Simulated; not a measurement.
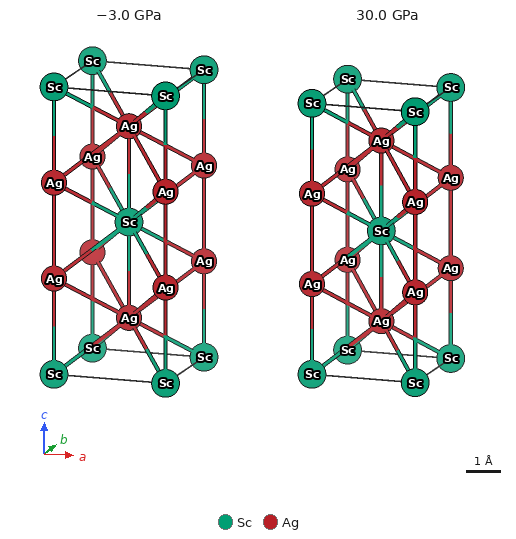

Crystalline ScAg$_{2}$ (set up in I4/mmm), relaxed (cell and atoms) at several target pressures. The picture shows the first and the last member. The picture is a ball-and-stick view of the conventional cell (2 times the calculation's cell), seen slightly off an axis. Lengths and directions refer to the drawn axes.

Computed with an electronic-structure code: DFT PBEsol, scalar-relativistic, plane waves, PAW. Set-up: plane-wave cutoff 420 eV; k-point mesh 16 × 16 × 16 at −3.0 to 15.0, 18 × 18 × 18 at 30.0 GPa; occupations gaussian; smearing width 0.1 eV; no spin polarisation; cell and atoms relaxed; force threshold 0.008 eV/Å.

```json
{"pressure (GPa)": "−3.0", "volume (Å³/atom)": "18.585", "a (Å)": "3.544", "c (Å)": "8.879"}
{"pressure (GPa)": "0.0", "volume (Å³/atom)": "18.013", "a (Å)": "3.504", "c (Å)": "8.805"}
{"pressure (GPa)": "3.0", "volume (Å³/atom)": "17.535", "a (Å)": "3.469", "c (Å)": "8.740"}
{"pressure (GPa)": "8.0", "volume (Å³/atom)": "16.876", "a (Å)": "3.422", "c (Å)": "8.648"}
{"pressure (GPa)": "15.0", "volume (Å³/atom)": "?", "a (Å)": "?", "c (Å)": "?"}
{"pressure (GPa)": "30.0", "volume (Å³/atom)": "14.991", "a (Å)": "3.278", "c (Å)": "8.371"}
```

Fill in the missing row.

Murnaghan's form V = V₀(1 + B′P/B₀)^(−1/B′), with V₀ = 18.013 Å³ from the row at zero pressure, fits the other rows with B₀ = 104 GPa and B′ = 4.57 (largest miss 0.012 Å³). At 15.0 GPa it gives 18.013 × (1 + 4.57 × 15.0/104)^(−1/4.57) = 16.124 Å³ per atom. The calculation gives 16.141 Å³/atom (a = 3.367 Å, c = 8.541 Å). The estimate is 0.017 Å³/atom too low. From the first member to the last: Sc–Sc 3.544 → 3.278 Å, Ag–Ag 2.910 → 2.704 Å, Ag–Sc 2.910 → 2.706 Å.

The whole series:

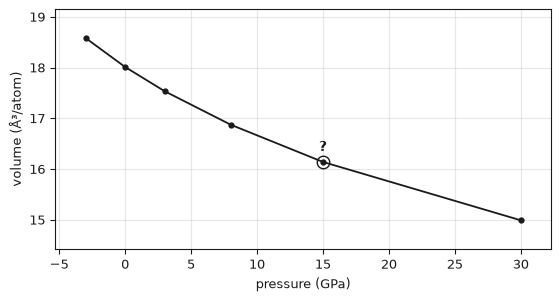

Run times: 6 of the runs behind this (inputs of 3 atoms) took 1.7 to 2.5 min of wall time each (median 2 min), on one thread (processor not recorded). Among them: PBEsol cell relaxation, 2.5 min. The program was a development build.
